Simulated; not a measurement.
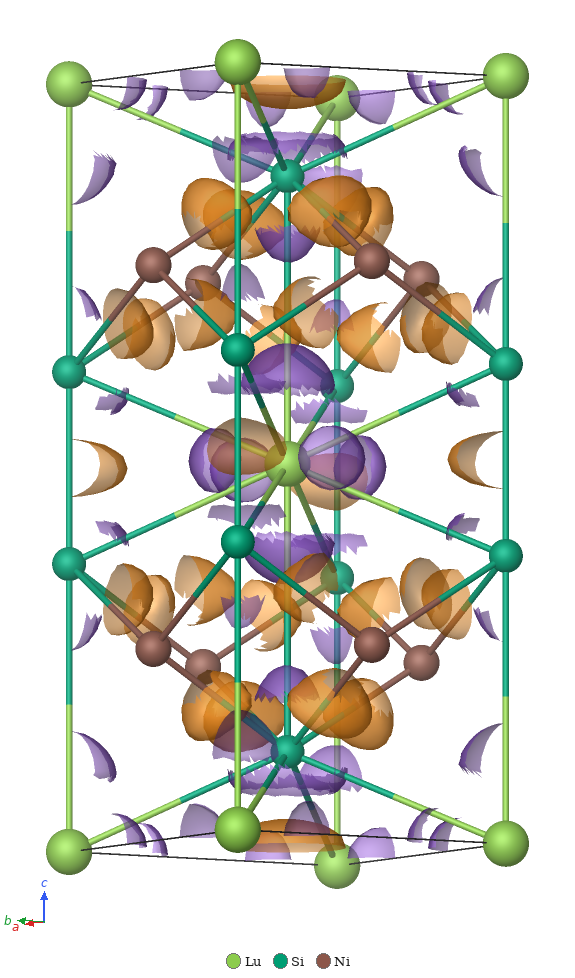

Figure 1: LuSi2Ni2. Density of the crystal less the sum of free-atom densities: orange surfaces at +0.04 and purple ones at −0.04 e/Å³, in the conventional cell seen at an oblique angle (the regions close to the nuclei are left out). Cores are masked to 1.0 Å (Lu), 0.8 Å (Si) and 0.8 Å (Ni).

Space group I4/mmm; spin-polarised.

Level of theory: DFT PBE, scalar-relativistic, plane waves, PAW.

Core electrons are frozen (PAW), so the fields are smoothed inside the atomic spheres.

```cif
data_structure
_symmetry_space_group_name_H-M 'P 1'
_symmetry_Int_Tables_number 1
_cell_length_a 3.9050
_cell_length_b 3.9050
_cell_length_c 9.4950
_cell_angle_alpha 90.000
_cell_angle_beta 90.000
_cell_angle_gamma 90.000
_cell_volume 144.79
loop_
_atom_site_label
_atom_site_type_symbol
_atom_site_fract_x
_atom_site_fract_y
_atom_site_fract_z
_atom_site_occupancy
Lu1 Lu 0.00000 0.00000 0.00000 1
Lu2 Lu 0.50000 0.50000 0.50000 1
Si1 Si 0.00000 0.00000 0.37500 1
Si2 Si 0.50000 0.50000 0.87500 1
Si3 Si 0.50000 0.50000 0.12500 1
Si4 Si 0.00000 0.00000 0.62500 1
Ni1 Ni 0.00000 0.50000 0.25000 1
Ni2 Ni 0.50000 0.00000 0.75000 1
Ni3 Ni 0.50000 0.00000 0.25000 1
Ni4 Ni 0.00000 0.50000 0.75000 1
```

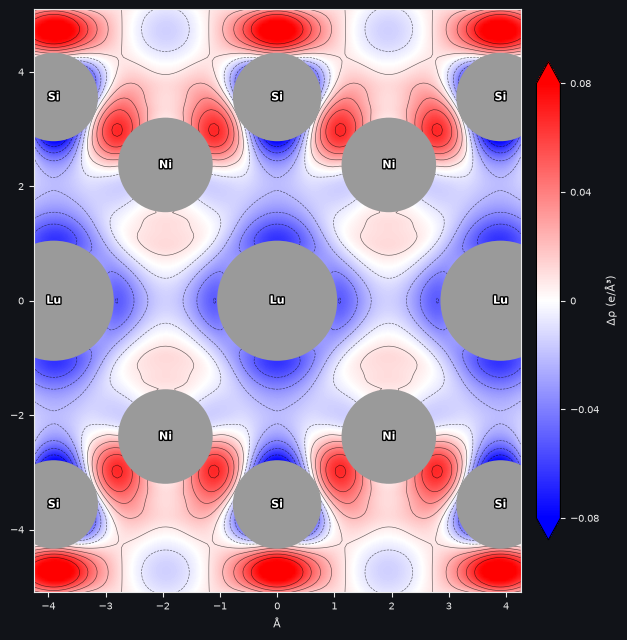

Also shown: a map on the (010) plane of the conventional cell, with grey discs over the atomic cores.

**Where does charge go when the atoms form this crystal?**

Ni–Si (2.28 Å): Δρ is +0.06 e/Å³ at the midpoint.
- Si–Si (2.37 Å): Δρ is +0.1 e/Å³ at the midpoint, where it peaks: a build-up of bond charge.
- Ni–Ni (2.76 Å): Δρ is +0.013 e/Å³ at the midpoint (this contact isn't in the plane drawn).
- Lu–Si (3.01 Å): Δρ is about zero at the midpoint, so little or no bond charge builds up halfway (this contact isn't in the plane drawn).
- Over the whole cell, outside the masked cores, the largest gain, 0.1 e/Å³, lies 1.2 Å from a silicon nucleus, and the largest loss, 0.06 e/Å³, lies 0.9 Å from a silicon nucleus.
- In all about 0.15 e an atom is rearranged against the free atoms.
- Bader charges: Lu +1.63, Si −0.23 and Ni −0.59 e. Among metals such charges hang on how the charge between the atoms is shared out.

The run took 110 s on 2 threads of Arm Neoverse N1, on a shared host, peak memory 0.72 GiB.
